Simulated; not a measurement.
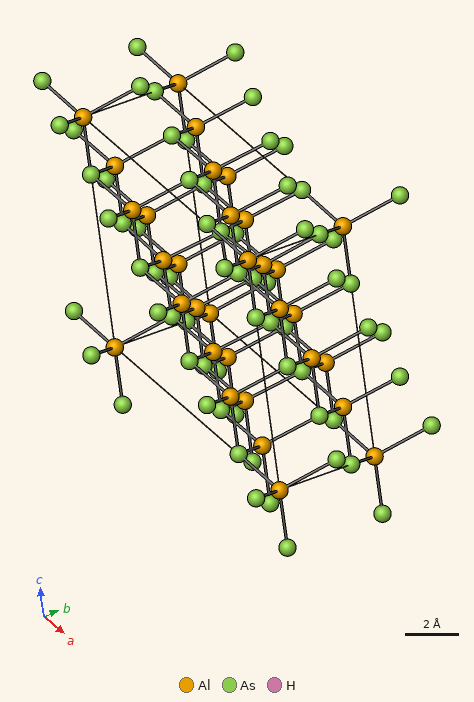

The structure as given in the input (ball-and-stick view of the cell of the calculation, seen slightly off an axis; bonded neighbours outside the cell are drawn too). An atom can appear more than once, as a periodic image.

## Two runs on Al16As16H

System: Al16As16H (defect cell, 33 atoms in the cell, total charge −1).
Method of run 1: DFT PBE, scalar-relativistic, plane waves, PAW, no spin polarisation.

The structure derives from a Materials Project entry. Text and figures count atoms from 1; the logs count them from 0 in places.

**The input, run 1**
```yaml
crystal:
  lattice:
    - [-5.7279123196, 5.7279123196, -5.7279123196]
    - [5.7279123196, -5.7279123196, -5.7279123196]
    - [-5.7279123196, -5.7279123196, 5.7279123196]
  atoms:
    - { symbol: Al, position: [0.4993186813, 0.2536463516, 0.2514439664] }
    - { symbol: Al, position: [0.2461190463, 0.2447688561, 0.4934469829] }
    - { symbol: Al, position: [-0.0001194278, 0.2501922832, 0.7501909733] }
    - { symbol: Al, position: [0.7493633375, 0.0006532353, 0.2501567737] }
    - { symbol: Al, position: [0.7503472026, 0.2511164873, 0.0006464079] }
    - { symbol: Al, position: [0.4998286377, 0.0016883627, 0.4988058573] }
    - { symbol: Al, position: [0.249271443, 0.0005297415, 0.7500864692] }
    - { symbol: Al, position: [-0.0001690408, 0.7501576353, 0.250162679] }
    - { symbol: Al, position: [0.9987700709, 0.9995458983, 0.997736571] }
    - { symbol: Al, position: [0.7495249609, 0.7466046458, 0.4992619076] }
    - { symbol: Al, position: [0.4967181198, 0.7554089275, 0.7497434572] }
    - { symbol: Al, position: [0.2518575528, 0.5042980746, 0.2520922404] }
    - { symbol: Al, position: [0.2503128687, 0.7510999392, 0.0006535189] }
    - { symbol: Al, position: [0.0009108673, 0.5006222409, 0.498798365] }
    - { symbol: Al, position: [0.7536940072, 0.5025968499, 0.7505489769] }
    - { symbol: Al, position: [0.4999071954, 0.5005604344, 0.0034589024] }
    - { symbol: As, position: [0.4998387435, 0.0013229463, 0.2495037653] }
    - { symbol: As, position: [0.2496117875, -0.0003397537, 0.5000488389] }
    - { symbol: As, position: [-0.0008808283, -6.4549e-05, 0.748796874] }
    - { symbol: As, position: [0.750612827, 0.751419729, 0.2507714879] }
    - { symbol: As, position: [0.7506185622, 0.0016310087, 0.0010307453] }
    - { symbol: As, position: [0.5008734306, 0.7530486304, 0.4980897355] }
    - { symbol: As, position: [0.2490942376, 0.7508207359, 0.7502644334] }
    - { symbol: As, position: [0.0005311183, 0.5006414299, 0.2494952839] }
    - { symbol: As, position: [0.0007809788, 0.7513411653, 0.0009856766] }
    - { symbol: As, position: [0.751784968, 0.5010438721, 0.4997649781] }
    - { symbol: As, position: [0.4976869654, 0.4970718737, 0.7372470837] }
    - { symbol: As, position: [0.248780859, 0.2516101803, 0.2504265621] }
    - { symbol: As, position: [0.2491290304, 0.5006492448, 3.30322e-05] }
    - { symbol: As, position: [-0.0011451373, 0.2504002481, 0.5000223389] }
    - { symbol: As, position: [0.7500662497, 0.2498487728, 0.7502631929] }
    - { symbol: As, position: [0.499793262, 0.2497280486, -0.0001043191] }
    - { symbol: H, position: [0.4990124375, 0.503830826, 0.5644419219] }
  host:
    lattice:
      - [0.0, 2.8639561598, 2.8639561598]
      - [2.8639561598, 0.0, 2.8639561598]
      - [2.8639561598, 2.8639561598, 0.0]
    atoms:
      - { symbol: Al, position: [0.0, 0.0, 0.0] }
      - { symbol: As, position: [0.75, 0.75, 0.75] }
total_charge: -1
basis:
  ecutwfc: 420
  xc_grid: 2
kpoints:
  mp_grid: { grid: [2, 2, 2], shift: [0.5, 0.5, 0.5] }
hamiltonian:
  xc: pbe
scf:
  occupations: { method: gaussian, width: 0.01 }
output:
  forces: true
  stress: false
  eigenvalues: true
  charged_corrections:
    defect_position: [0.5, 0.5, 0.5]
    epsilon: [[11.5641, 0.0, 0.0], [0.0, 11.5641, 0.0], [0.0, 0.0, 11.5641]]
  write_density: true
  write_potential: true
  elf: true
  volumetric_format: npy
relax:
  adjacent_minimum: "off"
  f_tol: 0.025
  max_steps: 45
```

Launched with:
```bash
dft run input.yaml --threads 4 --pin off --max-ram 10240MiB --backend cpu --events-out ev --progress --plain --runs-dir out
```

Hardware: 4 threads of AMD EPYC (Zen 3), 24 GiB of memory available, shared host.

**Output, shortened to warnings, some set-up lines, iterations and results (run 1)**
```
Basis set: ecut = 420 eV, 14771 PW (Γ), exchange–correlation on 144×144×144 points (8 copies of the dense FFT grid, shifted against one another)
Symmetry: 1 space group operations
k-points: 4 of 8 (time reversal used)
Initial density: superposition of atomic densities (neutral atoms scaled as one to the charged cell's electrons: chi_scale 0, normalization atom), corrected by the library's trained network
[...]
SCF iter   1: F=—  HF=-86320.841647 eV  |F-HF|=—  |Δ(HF+E_count)|=         —  Δρ=1.19e-2  dr2=2.60e0  ethr=1.77e-3  ⟨swp⟩=6.2  Hψ=2749  notcnv=0  defer=25
SCF iter   2: F=—  HF=-86320.153173 eV  |F-HF|=—  |Δ(HF+E_count)|=   6.88e-1  Δρ=4.80e-3  dr2=3.21e-1  ethr=8.96e-4  ⟨swp⟩=2.2  Hψ=950  notcnv=0  defer=93
SCF iter   3: F=—  HF=-86320.032214 eV  |F-HF|=—  |Δ(HF+E_count)|=   1.21e-1  Δρ=1.88e-3  dr2=2.95e-2  ethr=1.11e-4  ⟨swp⟩=2.8  Hψ=914  notcnv=0  defer=93
SCF iter   4: F=—  HF=-86320.024270 eV  |F-HF|=—  |Δ(HF+E_count)|=   7.94e-3  Δρ=5.13e-4  dr2=3.66e-3  ethr=1.02e-5  ⟨swp⟩=3.0  Hψ=1293  notcnv=0  defer=93
SCF iter   5: F=—  HF=-86320.023508 eV  |F-HF|=—  |Δ(HF+E_count)|=   7.62e-4  Δρ=2.20e-4  dr2=5.48e-4  ethr=1.26e-6  ⟨swp⟩=2.0  Hψ=1313  notcnv=0  defer=93
[... 38 lines ...]
SCF iter   2: F=—  HF=-86320.366721 eV  |F-HF|=—  |Δ(HF+E_count)|=   2.91e-5  Δρ=1.20e-5  dr2=1.01e-6  ethr=1.07e-9  ⟨swp⟩=2.0  Hψ=1194  notcnv=0
SCF iter   3: F=—  HF=-86320.366722 eV  |F-HF|=—  |Δ(HF+E_count)|=   6.98e-7  Δρ=5.19e-6  dr2=2.35e-7  ethr=3.50e-10  ⟨swp⟩=2.0  Hψ=828  notcnv=0
SCF iter   4: F=-86320.366722 eV  HF=-86320.366722 eV  |F-HF|=3.77e-9  |Δ(HF+E_count)|=   2.19e-7  Δρ=9.63e-7  dr2=1.01e-8  ethr=3.45e-11  ⟨swp⟩=9.0  Hψ=3808  notcnv=0
SCF 7 converged in 4 iterations: F = -86320.366722 eV  dr2 = 1.01e-8
relax step   7: F+E_penalty+E_count = -86320.36672206 eV  Δ(F+E_penalty+E_count) = -1.201e-6 eV  max|allowed force component| = 4.332e-3 eV/Å  Δτ_max = 0.0000 Å  (4 SCF …
SCF converged after 4 iterations
Free energy (F): -86320.366722 eV
Harris-Foulkes:  -86320.366722 eV  (|F-HF|=3.77e-9)
Internal energy: -86320.366722 eV  (E = F + TS)
E sigma→0 (E₀):  -86320.366722 eV
Fermi energy:    7.489097 eV
--- Per-component energies (eV) ---
  E_band       = -4348.481368
  E_kinetic    = 2036.957291
  E_local      = -34203.034808  (includes V_loc(G=0)·N_el)
  E_nonlocal   = -10557.957147
  E_hartree    = 18241.281569
  E_xc         = -1916.300889
  E_vxc        = -1748.782660  (∫ρ·V_xc dr)
  E_paw        = -36848.664235  (= ΣΔE_a)
  E_vpaw       = 3641.775164  (= ΣTr[D̂ρ^β])
  E_aug_tail   = -0.000965  (compensation charges beyond the density's cutoff)
  E_ewald      = -23072.647539
  E_smearing   = -0.000000  (= −TS)
  E_closure    = 0.000000  (closes the sum)
  E_deformation_potential = -12.531534  (in the stress; not in F)
  Σ components = -86320.366722   (vs F -86320.366722, Δ=0.00e0)
--- Forces (eV/Å), atoms counted from 1 ---
  atom   1  Al    -0.00039565     0.00142285     0.00027423
  atom   2  Al    -0.00083593    -0.00076814    -0.00056639
  atom   3  Al     0.00067036     0.00079070    -0.00003364
  atom   4  Al     0.00080243     0.00024103    -0.00099472
  atom   5  Al    -0.00008465     0.00085992    -0.00043429
  atom   6  Al     0.00156344    -0.00299862    -0.00156720
  atom   7  Al     0.00022169     0.00125238     0.00000145
  atom   8  Al     0.00002283     0.00081495    -0.00076629
  atom   9  Al     0.00179792     0.00106476     0.00266747
  atom  10  Al    -0.00022998    -0.00010022    -0.00070617
  atom  11  Al    -0.00085761     0.00065370     0.00096535
  atom  12  Al     0.00050763    -0.00014034     0.00032023
  atom  13  Al     0.00099358     0.00034956    -0.00082380
  atom  14  Al    -0.00263844     0.00109670    -0.00146791
  atom  15  Al     0.00057048    -0.00060076     0.00084824
  atom  16  Al    -0.00432067    -0.00433258     0.00428925
  atom  17  As    -0.00018257     0.00126449    -0.00031285
  atom  18  As    -0.00033393     0.00019426     0.00076008
  atom  19  As     0.00003052    -0.00059121    -0.00133582
  atom  20  As     0.00059609     0.00029754    -0.00155863
  atom  21  As     0.00002584    -0.00093598    -0.00061712
  atom  22  As    -0.00287273     0.00238957     0.00274971
  atom  23  As     0.00039468    -0.00091468    -0.00008419
  atom  24  As     0.00135303    -0.00035860     0.00008504
  atom  25  As    -0.00085257    -0.00015833    -0.00014062
  atom  26  As     0.00346827    -0.00269574     0.00323056
  atom  27  As    -0.00077101    -0.00068910     0.00062609
  atom  28  As    -0.00308565    -0.00248022    -0.00338113
  atom  29  As     0.00177822     0.00054471    -0.00053366
[...]
```

For run 2 the input was changed thus:
```diff
+  convergence: { dr2_threshold: 1.0e-09 }
-  stress: false
-  charged_corrections:
-    defect_position: [0.5, 0.5, 0.5]
-    epsilon: [[11.5641, 0.0, 0.0], [0.0, 11.5641, 0.0], [0.0, 0.0, 11.5641]]
-  write_density: true
-  write_potential: true
-  elf: true
-  volumetric_format: npy
```

Predict how the results change.

Both reach the same energy, so the change doesn't alter the result. The SCF takes 58 iterations over all geometry steps against 34.

**Output, shortened to warnings, some set-up lines, iterations and results (run 2)**
```
Basis set: ecut = 420 eV, 14771 PW (Γ), exchange–correlation on 144×144×144 points (8 copies of the dense FFT grid, shifted against one another)
Symmetry: 1 space group operations
k-points: 4 of 8 (time reversal used)
Initial density: superposition of atomic densities (neutral atoms scaled as one to the charged cell's electrons: chi_scale 0, normalization atom), corrected by the library's trained network
[...]
SCF iter   1: F=—  HF=-86320.841647 eV  |F-HF|=—  |Δ(HF+E_count)|=         —  Δρ=1.19e-2  dr2=2.60e0  ethr=1.77e-3  ⟨swp⟩=6.2  Hψ=2749  notcnv=0  defer=25
SCF iter   2: F=—  HF=-86320.153173 eV  |F-HF|=—  |Δ(HF+E_count)|=   6.88e-1  Δρ=4.80e-3  dr2=3.21e-1  ethr=8.96e-4  ⟨swp⟩=2.2  Hψ=950  notcnv=0  defer=93
SCF iter   3: F=—  HF=-86320.032214 eV  |F-HF|=—  |Δ(HF+E_count)|=   1.21e-1  Δρ=1.88e-3  dr2=2.95e-2  ethr=1.11e-4  ⟨swp⟩=2.8  Hψ=914  notcnv=0  defer=93
SCF iter   4: F=—  HF=-86320.024270 eV  |F-HF|=—  |Δ(HF+E_count)|=   7.94e-3  Δρ=5.13e-4  dr2=3.66e-3  ethr=1.02e-5  ⟨swp⟩=3.0  Hψ=1293  notcnv=0  defer=93
SCF iter   5: F=—  HF=-86320.023668 eV  |F-HF|=—  |Δ(HF+E_count)|=   6.01e-4  Δρ=2.20e-4  dr2=5.49e-4  ethr=1.26e-6  ⟨swp⟩=2.0  Hψ=1238  notcnv=0  defer=93
[... 60 lines ...]
SCF iter   6: F=—  HF=-86320.366712 eV  |F-HF|=—  |Δ(HF+E_count)|=   7.05e-8  Δρ=3.38e-6  dr2=1.02e-7  ethr=2.00e-10  ⟨swp⟩=2.0  Hψ=1177  notcnv=0  defer=96
SCF iter   7: F=—  HF=-86320.366712 eV  |F-HF|=—  |Δ(HF+E_count)|=   9.96e-8  Δρ=9.76e-7  dr2=1.07e-8  ethr=3.52e-11  ⟨swp⟩=2.0  Hψ=1158  notcnv=0  defer=96
SCF iter   8: F=-86320.366712 eV  HF=-86320.366712 eV  |F-HF|=5.97e-10  |Δ(HF+E_count)|=   1.26e-8  Δρ=2.39e-7  dr2=6.85e-10  ethr=1.00e-12  ⟨swp⟩=10.5  Hψ=3170  notcnv=0
SCF 6 converged in 8 iterations: F = -86320.366712 eV  dr2 = 6.85e-10
relax step   6: F+E_penalty+E_count = -86320.36671194 eV  Δ(F+E_penalty+E_count) = -9.922e-3 eV  max|allowed force component| = 6.680e-3 eV/Å  Δτ_max = 0.0608 Å  (8 SCF …
SCF converged after 8 iterations
Free energy (F): -86320.366712 eV
Harris-Foulkes:  -86320.366712 eV  (|F-HF|=5.97e-10)
Internal energy: -86320.366712 eV  (E = F + TS)
E sigma→0 (E₀):  -86320.366712 eV
Fermi energy:    7.489438 eV
--- Per-component energies (eV) ---
  E_band       = -4348.487682
  E_kinetic    = 2036.953826
  E_local      = -34202.899535  (includes V_loc(G=0)·N_el)
  E_nonlocal   = -10557.957024
  E_hartree    = 18241.212272
  E_xc         = -1916.299060
  E_vxc        = -1748.780351  (∫ρ·V_xc dr)
  E_paw        = -36848.664858  (= ΣΔE_a)
  E_vpaw       = 3641.773132  (= ΣTr[D̂ρ^β])
  E_aug_tail   = -0.000965  (compensation charges beyond the density's cutoff)
  E_ewald      = -23072.711368
  E_smearing   = -0.000000  (= −TS)
  E_closure    = -0.000000  (closes the sum)
  E_deformation_potential = -12.531534  (in the stress; not in F)
  Σ components = -86320.366712   (vs F -86320.366712, Δ=0.00e0)
--- Forces (eV/Å), atoms counted from 1 ---
  atom   1  Al     0.00089624     0.00216157    -0.00184609
  atom   2  Al    -0.00140473    -0.00052165    -0.00452562
  atom   3  Al    -0.00082051    -0.00067949    -0.00084329
  atom   4  Al    -0.00097010     0.00081295     0.00055559
  atom   5  Al     0.00089477    -0.00074285     0.00179112
  atom   6  Al     0.00000193    -0.00206926    -0.00014328
  atom   7  Al    -0.00178192    -0.00004374    -0.00072063
  atom   8  Al     0.00093451    -0.00061352    -0.00000948
  atom   9  Al     0.00093872     0.00067112     0.00238704
  atom  10  Al     0.00133972     0.00073586    -0.00126404
  atom  11  Al    -0.00006985     0.00446835     0.00151937
  atom  12  Al     0.00161968     0.00204131    -0.00109096
  atom  13  Al    -0.00009262     0.00063063     0.00106349
  atom  14  Al    -0.00210520     0.00023731    -0.00032168
  atom  15  Al     0.00397549    -0.00154255     0.00005168
  atom  16  Al    -0.00406011    -0.00386276     0.00426700
  atom  17  As     0.00047928    -0.00323135    -0.00092337
  atom  18  As     0.00244304    -0.00148908    -0.00177886
  atom  19  As     0.00072738    -0.00022173     0.00278235
  atom  20  As    -0.00097397    -0.00111545    -0.00229751
  atom  21  As     0.00177201     0.00132712     0.00080202
  atom  22  As    -0.00457367     0.00282152     0.00397323
  atom  23  As    -0.00140746     0.00150280    -0.00266498
  atom  24  As    -0.00272092    -0.00001532    -0.00030464
  atom  25  As     0.00111417     0.00201409     0.00160421
  atom  26  As     0.00182947    -0.00584939     0.00527519
  atom  27  As     0.00280374     0.00385656    -0.00237921
  atom  28  As    -0.00499676    -0.00668047    -0.00174962
  atom  29  As     0.00211837    -0.00064521     0.00118314
[...]
```

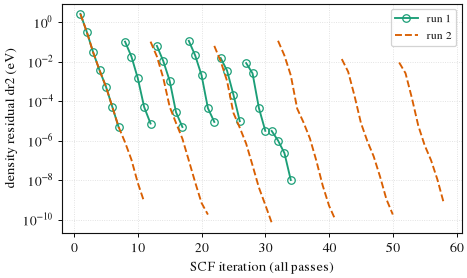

Convergence of the two runs: density residual dr2 against the SCF iteration. A break in a curve parts two SCF passes. Run 1 takes 34 iterations in all, and run 2 takes 58.

**The two runs side by side**

```csv
quantity,run 1,run 2
outcome,converged,converged
free energy per atom (eV),−2615.7687,−2615.7687
gap on the mesh (eV),0.71,0.71
largest force (eV/Å),0.007,0.009
SCF iterations,34,58
irreducible k-points,4,4
wall time (shared host),2.1 min,2 min
```

For both runs: The cell is charged and computed with a neutralising background, so its energy and pressure depend on the cell and aren't those of a real crystal.
